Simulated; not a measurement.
System: Ta (space group Im-3m).

Method: plane-wave DFT, no spin polarisation; energies at scaled volumes of the given cell, shape and fractions fixed, counted from the fit's minimum, third-order Birch-Murnaghan fit. All runs: no spin polarisation.

occupations Fermi–Dirac; smearing width 0.05 eV; potentials built-in PAW.

Settings that differ: r2SCAN: density cutoff 2000 eV, wave cutoff 500 eV, k mesh 11×11×11; LDA: density cutoff 1680 eV, wave cutoff 420 eV, k mesh 11×11×11; PBE: density cutoff 1680 eV, wave cutoff 420 eV, k mesh 11×11×11; PBE0: density cutoff 1680 eV, wave cutoff 420 eV, k mesh 6×6×6.

Predict the energy against volume, with one curve for each functional. The cases: r2SCAN; LDA; PBE; PBE0.

The fitted equilibrium volumes, smallest first, are LDA 17.209, r2SCAN 18.015, PBE 18.245, PBE0 18.386 Å³/atom. The fitted bulk moduli, smallest first, are PBE 194.8, r2SCAN 200.5, PBE0 223.5, LDA 228.3 GPa.

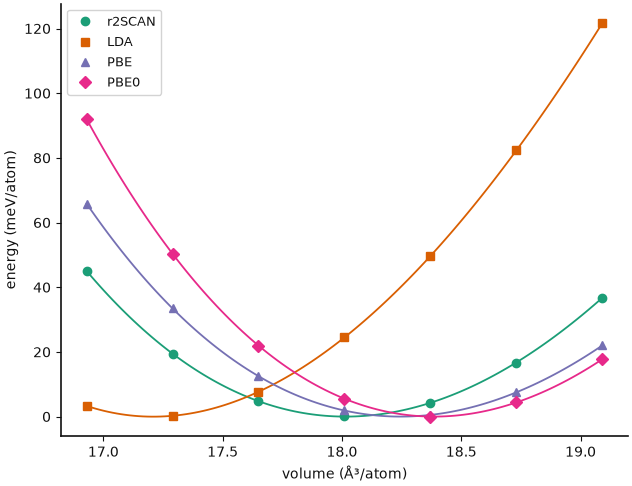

Caveats: coarse k mesh (PBE0).

Cost: 32 timed runs behind this took 0.39 to 95 s of wall time each (median 0.96 s), on 2 threads of AMD EPYC 7R13 (Zen 3) or Arm Neoverse V2, plus one NVIDIA H100 GPU for 7 of the runs. The hosts were shared, and the program was a development build.
